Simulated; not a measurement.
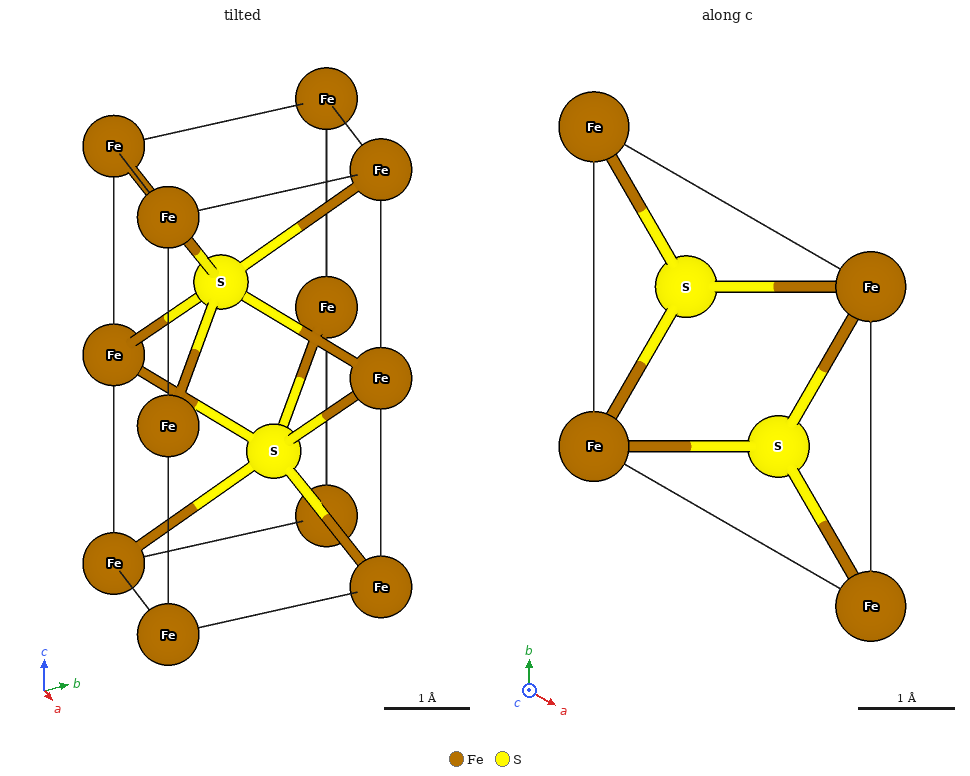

Crystal structure, ball-and-stick style, seen slightly off an axis and along the c axis. The edges of the conventional unit cell are marked. Cell: a = 3.33 Å, b = 3.33 Å, c = 5.09 Å, α = 90.00°, β = 90.00°, γ = 120.00°.

Its origin is a structure as deposited in the Crystallography Open Database. Earlier steps of the study may have refined or changed the cell and positions. It was run through an electronic-structure code as a DFT input.

**In words:**

The solid is FeS. It takes space group P6_3/mmc (No. 194) on a primitive hexagonal lattice. The structure type is nickel arsenide (NiAs) type. One cell contains 2 Fe, 2 S, 4 atoms in all. The Fe atoms are each bonded to six S in an octahedral arrangement at about 2.3 Å. Each S has six Fe in a distorted trigonal prismatic arrangement at about 2.3 Å. Some metal-metal contacts may not be counted. The bonds build a three-dimensional framework.

Level of theory and settings: DFT LDA, scalar-relativistic, plane waves, PAW, plane waves up to 420 eV, a 15×15×8 grid in reciprocal space, Gaussian smearing of 0.1 eV, no spin polarisation (a spin-restricted run, not always the ground state).

**Is the electronic structure metallic or gapped?**

No gap: in this calculation bands cross the Fermi level.

**What charge does Bader's analysis assign to each element?**

Fe +0.61 e; S -0.61 e.

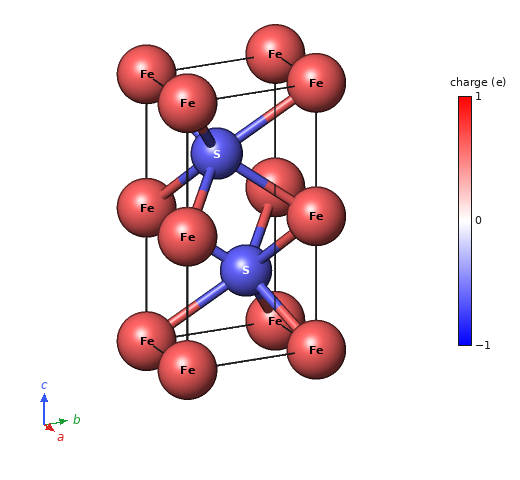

The atoms coloured by those charges. The run's cell of 4 atoms is drawn.

**Are forces and stress small enough to call this relaxed?**

No. All forces vanish to within 0.01 eV/Å. The pressure is -13.2 GPa, so the cell would contract.

The LDA single point behind this (4 atoms in its input) took 51 s (wall time) on one thread of Arm Neoverse V2. Launch command: `dft run input.yaml --threads 1 --pin off --max-ram 2560MiB --backend cpu --events-out ev --progress --plain --runs-dir out`. The host was shared, so the time is rough. The program was a development build.
